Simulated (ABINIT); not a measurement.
# YIr2Si2: positron calculation (part 1 of 2)

YIr2Si2 (I4/mmm, 5 atoms in the cell), computed with Kohn-Sham DFT of a periodic cell, LDA, JTH PAW LDA v2.0, no spin polarisation (ABINIT 10.8.3).

The structure derives from an entry of the Crystallography Open Database.

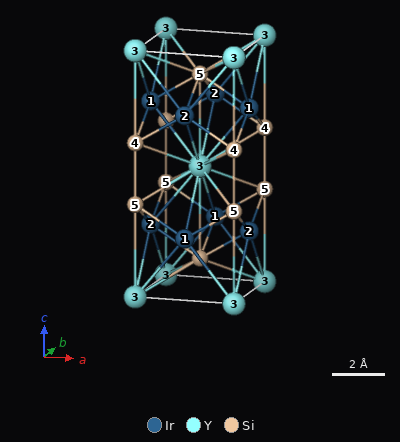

Fig. 1: The input geometry (ball-and-stick view of the cell 2 times as large as that of the calculation, set on its symmetry axes, seen slightly off an axis; atoms are numbered from 1 in the order of the input). An atom can appear more than once, as a periodic image.

### The input
```
# Datasets
ndtset 2

# Pseudopotentials
pp_dirpath "./"
pseudos "Ir.LDA_PW-JTH.xml, Y.LDA_PW-JTH.xml, Si.LDA_PW-JTH.xml"

# Structure
acell 10.8109027135 10.8109027135 10.8109027135
rprim
    -0.3539663157     0.3539663157     0.8656879893
     0.3539663157    -0.3539663157     0.8656879893
     0.3539663157     0.3539663157    -0.8656879893
ntypat 3
znucl 77 39 14
natom 5
typat 1 1 2 3 3
xred
            1/4            3/4            1/2
            3/4            1/4            1/2
            0.0            0.0            0.0
            5/8            5/8            0.0
            3/8            3/8            0.0

# Plane-wave basis
ecut 12.0
pawecutdg 24.0

# Exchange and correlation
ixc 7

# SCF cycle
nstep 80

# Output
iomode 3
prteig 0
prtebands 0
prtwf 0

# Dataset 1: electrons
kptopt1 1
ngkpt1 6 6 6
nshiftk1 1
shiftk1 0.0 0.0 0.0
nband1 30
occopt1 4
tsmear1 0.136 eV
tolvrs1 1.0e-10
prtden1 1

# Dataset 2: positron in the electrons' density
positron2 1
ixcpositron2 3
getden2 1
kptopt2 0
nkpt2 1
kpt2 0.0 0.0 0.0
nband2 1
occopt2 2
occ2 1.0
posocc2 1.0
toldfe2 1.0e-7
nline2 10
nnsclo2 2
optforces2 0
optstress2 0
prtden2 0
```

Hardware: 1 thread of Arm Neoverse V1, 24 GiB of memory available, shared host.

Command:
```bash
abinit run.abi > log 2>&1
```

### Output
```
.Version 10.8.3 of ABINIT
 DATASET    1 : space group I4/m m m (#139); Bravais tI (body-center tetrag.)
================================================================================
 Values of the parameters that define the memory need for DATASET  1.
     intxc =       0    ionmov =       0      iscf =      17    lmnmax =      18
     lnmax =       6     mgfft =      36  mpssoang =       3    mqgrid =    3001
     natom =       5  nloc_mem =       2    nspden =       1   nspinor =       1
    nsppol =       1      nsym =      16    n1xccc =       1    ntypat =       3
    occopt =       4   xclevel =       1
       mpw =        1126          nfft =       46656          nkpt =          30
 PAW method is used; the additional fine FFT grid is defined by:
   mgfftf=        48    nfftf =    110592
================================================================================
================================================================================

 DATASET    2 : space group I4/m m m (#139); Bravais tI (body-center tetrag.)
================================================================================
 Values of the parameters that define the memory need for DATASET  2.
     intxc =       0    ionmov =       0      iscf =      17    lmnmax =      18
     lnmax =       6     mgfft =      36  mpssoang =       3    mqgrid =    3001
     natom =       5  nloc_mem =       2    nspden =       1   nspinor =       1
    nsppol =       1      nsym =      16    n1xccc =       1    ntypat =       3
    occopt =       2   xclevel =       1
       mpw =         540          nfft =       46656          nkpt =           1
 PAW method is used; the additional fine FFT grid is defined by:
   mgfftf=        48    nfftf =    110592
================================================================================
================================================================================

--------------------------------------------------------------------------------
------------- Echo of variables that govern the present computation ------------
--------------------------------------------------------------------------------
 -outvars: echo values of preprocessed input variables --------
            acell      1.0810902714E+01  1.0810902714E+01  1.0810902714E+01 Bohr
              amu      1.92220000E+02  8.89058500E+01  2.80855000E+01
             ecut      1.20000000E+01 Hartree
           getden1          0
           getden2          1
              ixc           7
      ixcpositron1          1
      ixcpositron2          3
           jdtset        1    2
           kptopt1          1
           kptopt2          0
         kptrlatt        6    0    0      0    6    0      0    0    6
          kptrlen1     4.59203448E+01
          kptrlen2     3.00000000E+01
            natom           5
            nband1         30
            nband2          1
           ndtset           2
            ngfft          36      36      36
          ngfftdg          48      48      48
             nkpt1         30
             nkpt2          1
            nline1          4
            nline2         10
           nnsclo1          0
           nnsclo2          2
            nstep          80
             nsym          16
           ntypat           3
           occopt1          4
           occopt2          2
        optforces1          2
        optforces2          0
        optstress1          1
        optstress2          0
        pawecutdg      2.40000000E+01 Hartree
         positron1          0
         positron2          1
           prtden1          1
           prtden2          0
        prtebands           0
           prteig           0
            prtwf           0
            rprim     -3.5396631570E-01  3.5396631570E-01  8.6568798930E-01
                       3.5396631570E-01 -3.5396631570E-01  8.6568798930E-01
                       3.5396631570E-01  3.5396631570E-01 -8.6568798930E-01
           shiftk1     0.00000000E+00  0.00000000E+00  0.00000000E+00
           shiftk2     5.00000000E-01  5.00000000E-01  5.00000000E-01
          spgroup         139
           toldfe1     0.00000000E+00 Hartree
           toldfe2     1.00000000E-07 Hartree
           tolvrs1     1.00000000E-10
           tolvrs2     0.00000000E+00
           tsmear1     4.99790782E-03 Hartree
           tsmear2     1.00000000E-02 Hartree
            typat      1  1  2  3  3
           useylm           1
           xangst      2.0249999989E+00  1.2259180812E-16  2.4762499984E+00
                       1.2259180812E-16  2.0249999989E+00  2.4762499984E+00
                       0.0000000000E+00  0.0000000000E+00  0.0000000000E+00
                      -1.6120574354E-18  1.8751396437E-17  6.1906249960E+00
                       5.1418017006E-18  5.1418017006E-18  3.7143749976E+00
            xcart      3.8266954029E+00  2.3166494262E-16  4.6794343163E+00
                       2.3166494262E-16  3.8266954029E+00  4.6794343163E+00
                       0.0000000000E+00  0.0000000000E+00  0.0000000000E+00
                      -3.0463470522E-18  3.5435003745E-17  1.1698585791E+01
                       9.7165970079E-18  9.7165970079E-18  7.0191514744E+00
             xred      2.5000000000E-01  7.5000000000E-01  5.0000000000E-01
                       7.5000000000E-01  2.5000000000E-01  5.0000000000E-01
                       0.0000000000E+00  0.0000000000E+00  0.0000000000E+00
                       6.2500000000E-01  6.2500000000E-01  4.2319355584E-18
                       3.7500000000E-01  3.7500000000E-01  2.5391613350E-18
            znucl       77.00000   39.00000   14.00000

================================================================================

 chkinp: Checking input parameters for consistency, jdtset=   1.

 chkinp: Checking input parameters for consistency, jdtset=   2.

================================================================================
== DATASET  1 ==================================================================

--- !DatasetInfo
iteration_state: {dtset: 1, }
dimensions: {natom: 5, nkpt: 30, mband: 30, nsppol: 1, nspinor: 1, nspden: 1, mpw: 1126, }
cutoff_energies: {ecut:  12.0, pawecutdg:  24.0, }
electrons: {nelect:   4.90000000E+01, charge:   0.00000000E+00, occopt:   4.00000000E+00, tsmear:   4.99790782E-03, }
meta: {optdriver: 0, ionmov: 0, optcell: 0, iscf: 17, paral_kgb: 0, }
...

 Exchange-correlation functional for the present dataset will be:
  LDA: Perdew-Wang 92 LSD fit to Ceperley-Alder data - ixc=7
  J.P.Perdew and Y.Wang, PRB 45, 13244 (1992)

 Real(R)+Recip(G) space primitive vectors, cartesian coordinates (Bohr,Bohr^-1):
 R(1)= -3.8266954  3.8266954  9.3588686  G(1)=  0.0000000  0.1306610  0.0534253
 R(2)=  3.8266954 -3.8266954  9.3588686  G(2)=  0.1306610  0.0000000  0.0534253
 R(3)=  3.8266954  3.8266954 -9.3588686  G(3)=  0.1306610  0.1306610  0.0000000
 Unit cell volume ucvol=  5.4819003E+02 bohr^3
 Angles (23,13,12)=  1.38539789E+02  1.38539789E+02  6.00772846E+01 degrees

 Coarse grid specifications (used for wave-functions):

 getcut: wavevector=  0.0000  0.0000  0.0000  ngfft=  36  36  36
         ecut(hartree)=     12.000   => boxcut(ratio)=   2.13871

 Fine grid specifications (used for densities):

 getcut: wavevector=  0.0000  0.0000  0.0000  ngfft=  48  48  48
         ecut(hartree)=     24.000   => boxcut(ratio)=   2.01330

--- Pseudopotential description ------------------------------------------------
- pspini: atom type   1  psp file is ./Ir.LDA_PW-JTH.xml
 Pseudopotential format is: paw10
 basis_size (lnmax)=  6 (lmn_size= 18), orbitals=   0   0   1   1   2   2
 Spheres core radius: rc_sph= 2.51065676
 Shapefunction is SIN type: shapef(r)=[sin(pi*r/rshp)/(pi*r/rshp)]**2
 Radius for shape functions =  2.20407242
 Compensation charge density is not taken into account in XC energy/potential

- pspini: atom type   2  psp file is ./Y.LDA_PW-JTH.xml
 Pseudopotential format is: paw10
 basis_size (lnmax)=  6 (lmn_size= 18), orbitals=   0   0   1   1   2   2
 Spheres core radius: rc_sph= 2.22006614
 Shapefunction is BESSEL type: shapef(r,l)=aa(1,l)*jl(q(1,l)*r)+aa(2,l)*jl(q(2,l)*r)
 Radius for shape functions =  1.86063522
 Compensation charge density is not taken into account in XC energy/potential

- pspini: atom type   3  psp file is ./Si.LDA_PW-JTH.xml
 Pseudopotential format is: paw10
 basis_size (lnmax)=  4 (lmn_size=  8), orbitals=   0   0   1   1
 Spheres core radius: rc_sph= 1.90944987
 Shapefunction is BESSEL type: shapef(r,l)=aa(1,l)*jl(q(1,l)*r)+aa(2,l)*jl(q(2,l)*r)
 Radius for shape functions =  1.60149249
 Compensation charge density is not taken into account in XC energy/potential

   4.46745351E+03                                ecore*ucvol(ha*bohr**3)
--------------------------------------------------------------------------------

================================================================================

--- !BeginCycle
iteration_state: {dtset: 1, }
solver: {iscf: 17, nstep: 80, nline: 4, wfoptalg: 10, }
tolerances: {tolvrs: 1.00E-10, }
...

     iter   Etot(hartree)      deltaE(h)  residm     nres2
 ETOT  1  -198.14033256839    -1.981E+02 2.306E+01 2.838E+01
 ETOT  2  -201.89128045917    -3.751E+00 4.995E-02 1.466E+01
 ETOT  3  -201.82143919815     6.984E-02 1.917E-02 1.619E+00
 ETOT  4  -201.82052925148     9.099E-04 1.799E-02 1.017E+00
 ETOT  5  -201.81402675932     6.502E-03 6.015E-03 7.493E-02
 ETOT  6  -201.81453122724    -5.045E-04 2.775E-03 3.233E-02
 ETOT  7  -201.81456104710    -2.982E-05 1.792E-03 6.294E-03
 ETOT  8  -201.81459956814    -3.852E-05 2.955E-03 2.953E-03
 ETOT  9  -201.81460429507    -4.727E-06 9.098E-04 2.236E-04
 ETOT 10  -201.81461122894    -6.934E-06 1.091E-03 9.034E-05
 ETOT 11  -201.81461358924    -2.360E-06 5.210E-04 2.293E-05
 ETOT 12  -201.81461457486    -9.856E-07 4.496E-04 3.245E-07
 ETOT 13  -201.81461499974    -4.249E-07 3.588E-04 1.968E-06
 ETOT 14  -201.81461516596    -1.662E-07 2.866E-04 1.093E-08
 ETOT 15  -201.81461524255    -7.659E-08 2.160E-04 1.644E-07
 ETOT 16  -201.81461527600    -3.344E-08 1.642E-04 1.222E-08
 ETOT 17  -201.81461529157    -1.557E-08 1.200E-04 1.837E-08
 ETOT 18  -201.81461529888    -7.311E-09 8.861E-05 3.385E-09
 ETOT 19  -201.81461530239    -3.502E-09 6.376E-05 1.241E-09
 ETOT 20  -201.81461530408    -1.697E-09 4.634E-05 2.972E-10
 ETOT 21  -201.81461530491    -8.280E-10 4.409E-05 3.204E-10
 ETOT 22  -201.81461530532    -4.068E-10 4.198E-05 1.274E-10
 ETOT 23  -201.81461530551    -1.981E-10 4.794E-05 1.435E-10
 ETOT 24  -201.81461530561    -9.845E-11 4.497E-05 1.884E-11

 At SCF step   24       nres2   =  1.88E-11 < tolvrs=  1.00E-10 =>converged.

 Cartesian components of stress tensor (hartree/bohr^3)
  sigma(1 1)=  1.72572804E-04  sigma(3 2)=  0.00000000E+00
  sigma(2 2)=  1.72572804E-04  sigma(3 1)=  0.00000000E+00
  sigma(3 3)=  1.35094477E-04  sigma(2 1)=  0.00000000E+00

--- !ResultsGS
iteration_state: {dtset: 1, }
comment   : Summary of ground state results
lattice_vectors:
- [ -3.8266954,   3.8266954,   9.3588686, ]
- [  3.8266954,  -3.8266954,   9.3588686, ]
- [  3.8266954,   3.8266954,  -9.3588686, ]
lattice_lengths: [  10.81090,   10.81090,   10.81090, ]
lattice_angles: [138.540, 138.540,  60.077, ] # degrees, (23, 13, 12)
lattice_volume:   5.4819003E+02
convergence: {deltae: -9.845E-11, res2:  1.884E-11, residm:  4.497E-05, diffor: null, }
etotal    :  -2.01814615E+02
entropy   :   0.00000000E+00
fermie    :   4.29847725E-01
cartesian_stress_tensor: # hartree/bohr^3
- [  1.72572804E-04,   0.00000000E+00,   0.00000000E+00, ]
- [  0.00000000E+00,   1.72572804E-04,   0.00000000E+00, ]
- [  0.00000000E+00,   0.00000000E+00,   1.35094477E-04, ]
pressure_GPa:  -4.7097E+00
xred      :
- [  2.5000E-01,   7.5000E-01,   5.0000E-01, Ir]
- [  7.5000E-01,   2.5000E-01,   5.0000E-01, Ir]
- [  0.0000E+00,   0.0000E+00,   0.0000E+00,  Y]
- [  6.2500E-01,   6.2500E-01,   4.2319E-18, Si]
- [  3.7500E-01,   3.7500E-01,   2.5392E-18, Si]
cartesian_forces: # hartree/bohr
- [ -1.23673683E-31,  -5.35967227E-31,  -1.68580399E-31, ]
- [ -7.42113999E-31,  -3.29820455E-31,  -3.37160798E-31, ]
- [  2.88619861E-31,   2.88619861E-31,  -0.00000000E+00, ]
- [ -1.62492971E-18,  -1.62492971E-18,  -1.22255592E-02, ]
- [  1.62492971E-18,   1.62492971E-18,   1.22255592E-02, ]
force_length_stats: {min:   4.08170122E-31, max:   1.22255592E-02, mean:   4.89022369E-03, }
...

 Integrated electronic density in atomic spheres:
 ------------------------------------------------
 Atom  Sphere_radius  Integrated_density
    1        2.51066         13.75868941
    2        2.51066         13.75868941
    3        2.22007          8.05838299
    4        1.90945          1.61319163
    5        1.90945          1.61319163

================================================================================

 ----iterations are completed or convergence reached----

 Mean square residual over all n,k,spin=   13.625E-08; max=  44.970E-06
 reduced coordinates (array xred) for    5 atoms
       0.250000000000      0.750000000000      0.500000000000
       0.750000000000      0.250000000000      0.500000000000
       0.000000000000      0.000000000000      0.000000000000
       0.625000000000      0.625000000000      0.000000000000
       0.375000000000      0.375000000000      0.000000000000
 rms dE/dt=  7.2364E-02; max dE/dt=  1.1442E-01; dE/dt below (all hartree)
    1       0.000000000000      0.000000000000      0.000000000000
    2       0.000000000000      0.000000000000      0.000000000000
    3       0.000000000000      0.000000000000      0.000000000000
    4       0.114417402731      0.114417402731     -0.114417402731
    5      -0.114417402731     -0.114417402731      0.114417402731

 cartesian coordinates (angstrom) at end:
    1      2.02499999890221     0.00000000000000     2.47624999841497
    2      0.00000000000000     2.02499999890221     2.47624999841497
    3      0.00000000000000     0.00000000000000     0.00000000000000
    4     -0.00000000000000     0.00000000000000     6.19062499603741
    5      0.00000000000000     0.00000000000000     3.71437499762245

 cartesian forces (hartree/bohr) at end:
    1     -0.00000000000000    -0.00000000000000    -0.00000000000000
    2     -0.00000000000000    -0.00000000000000    -0.00000000000000
    3      0.00000000000000     0.00000000000000    -0.00000000000000
    4     -0.00000000000000    -0.00000000000000    -0.01222555922340
    5      0.00000000000000     0.00000000000000     0.01222555922340
 frms,max,avg= 4.4641430E-03 1.2225559E-02   0.000E+00  0.000E+00  0.000E+00 h/b
```

Run time: the ABINIT run behind this (5 atoms in its input) took 2 min of wall time on one thread of Arm Neoverse V1. The machine was shared, so the time is rough.
